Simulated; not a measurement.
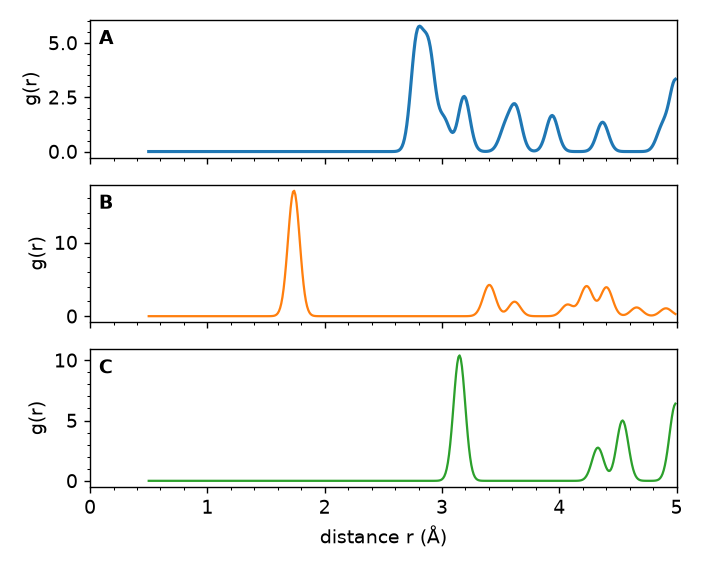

Calculated partial radial distribution functions of GeO2, each distance broadened by a Gaussian of σ = 0.05 Å. Basis of the simulation: a calculation's input that goes back to an entry of the Crystallography Open Database (an earlier step may have relaxed or displaced it).

```yaml
crystal:
  lattice:
    - [4.98900, 0.00000, 0.00000]
    - [-2.49450, 4.32060, 0.00000]
    - [0.00000, 0.00000, 5.65270]
  atoms:
    - { symbol: Ge, position: [0.45124, 0.00000, 0.33333] }
    - { symbol: Ge, position: [0.00000, 0.45124, 0.66667] }
    - { symbol: Ge, position: [0.54876, 0.54876, 0.00000] }
    - { symbol: O, position: [0.39740, 0.30220, 0.24285] }
    - { symbol: O, position: [0.69780, 0.09520, 0.57618] }
    - { symbol: O, position: [0.90480, 0.60260, 0.90952] }
    - { symbol: O, position: [0.30220, 0.39740, 0.75715] }
    - { symbol: O, position: [0.09520, 0.69780, 0.42382] }
    - { symbol: O, position: [0.60260, 0.90480, 0.09048] }
```

Assign each lettered curve to its atom pair.

panel A is O–O (first distance 2.78–2.80 Å); panel B is Ge–O (first distance 1.74 Å); panel C is Ge–Ge (first distance 3.15 Å).

Tabulate the first and second shells, merging distances less than 0.12 Å apart and averaging over sites.

| pair | first shell (Å) | neighbours in it | second shell (Å) | neighbours in the second |
| --- | --- | --- | --- | --- |
| O–O | 2.78–2.90 | 6 O per O | 3.02 | 1 |
| Ge–O | 1.74 | 4 O per Ge | 3.39–3.42 | 4 |
| Ge–Ge | 3.15 | 4 Ge per Ge | 4.33 | 2 |

The r2SCAN single point behind this (9 atoms in its input) needed 16 s (wall time) on 2 threads of Arm Neoverse V1, with a peak memory of 0.66 GiB. The command was `dft run input.yaml --threads 2 --pin off --max-ram 6144MiB --backend cpu --events-out ev --progress --plain --runs-dir out`. The host was shared, and the program was a development build.
